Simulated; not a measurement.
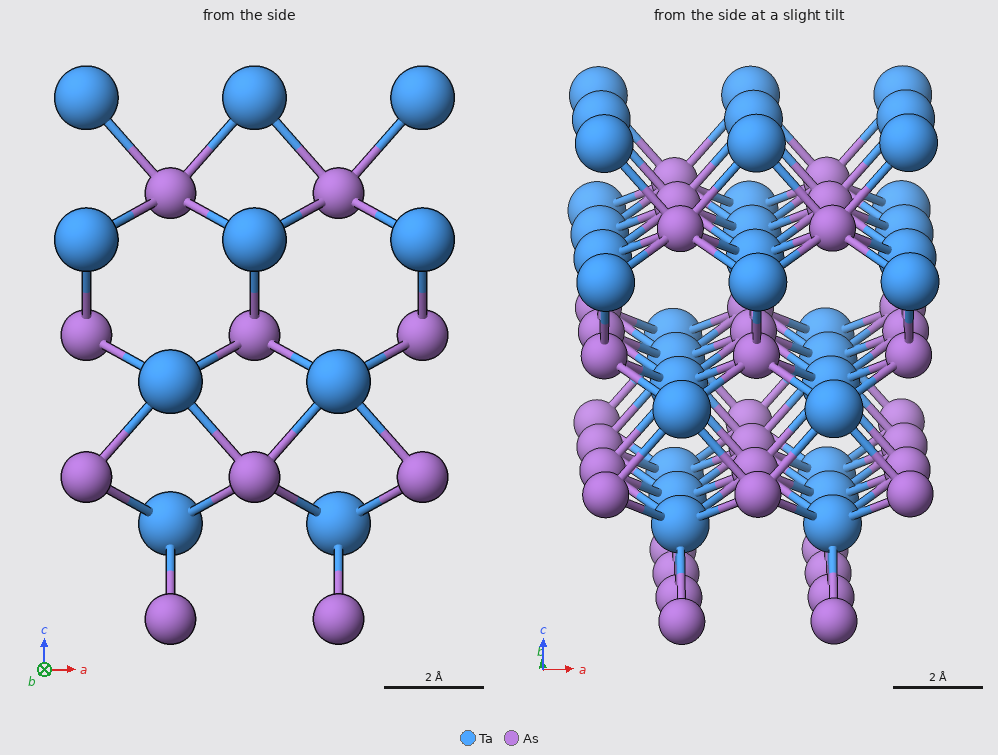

A ball-and-stick picture of a periodic slab, seen from the side and from the side at a slight tilt. The surface normal points up in side views; the vacuum is left out. 2×3 cells are drawn in the plane, with atoms at the edges repeated.

The cell holds 4 Ta, 4 As.

Q: Are the two faces alike, and what ends them?

A: The top face ends in Ta, the bottom face in As. The faces differ, so the slab can carry a dipole.

Q: Estimate the thickness.

A: About 11 Å from the lowest to the highest atom.

Q: What is the stacking of atomic planes, top to bottom?

A: Eight planes: Ta / As / Ta / As / Ta / As / Ta / As.

The initial geometry was a structure listed in the Materials Project. The crystal was then opened or pressed together across a cut. It was run through an electronic-structure code as a DFT input.

At this level of theory the run's own cell isn't at rest (forces up to 1.2 eV/Å), so its distances can differ from those at equilibrium, the more so the softer the solid.

Run time: the PBEsol single point behind this (8 atoms in its input) needed 56 s of wall time on 2 threads of Intel Xeon 6975P-C (Granite Rapids), with a peak memory of 1.8 GiB. The host was shared, so the time is rough. The program was a development build.
